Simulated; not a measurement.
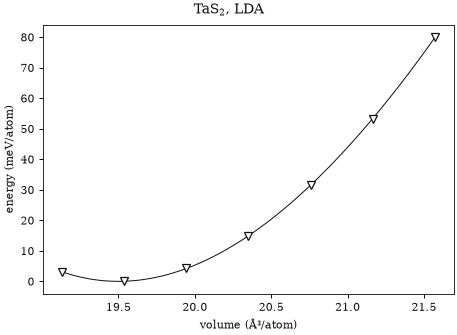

The picture above shows the energy against volume for TaS₂, space group R3m (No. 160).

Starting cell:
```xyz
3
Lattice="1.6688 0.9635 6.3284 -1.6688 0.9635 6.3284 0.0000 -1.9270 6.3284" Properties=species:S:1:pos:R:3 pbc="T T T"
Ta    0.0000    0.0000    3.1658
S     0.0000    0.0000    7.9443
S     0.0000    0.0000   11.0457
```

Method: plane-wave DFT, no spin polarisation; energies at scaled volumes of the given cell, shape and fractions fixed, counted from the fit's minimum, third-order Birch-Murnaghan fit. Level: LDA.

| setting | value |
| --- | --- |
| k mesh | 9×9×9 |
| occupations | Fermi–Dirac |
| smearing width | 0.05 eV |
| potentials | built-in PAW |
| wave cutoff | 420 eV |
| density cutoff | 1680 eV |

From this curve and the settings, what does the calculation give for the pressure at the same points?

The pressure falls from 2.77 GPa at volume 19.13 Å³/atom to −11.31 GPa at 21.57 Å³/atom, and changes sign near 19.50 Å³/atom.

| volume (Å³/atom) | pressure (GPa) |
| --- | --- |
| 19.13 | 2.77 |
| 19.54 | −0.26 |
| 19.94 | −2.98 |
| 20.35 | −5.41 |
| 20.76 | −7.60 |
| 21.16 | −9.56 |
| 21.57 | −11.31 |

Note: the atomic fractions, and in a volume scan the shape, are frozen while scaling, which makes layered, chain and framework solids too stiff.

Timing: the LDA equation of state behind this (3 atoms in its input) took 37 s of wall time on 2 threads of Intel Xeon at 2.7 GHz. The host was shared, and the program was a development build.
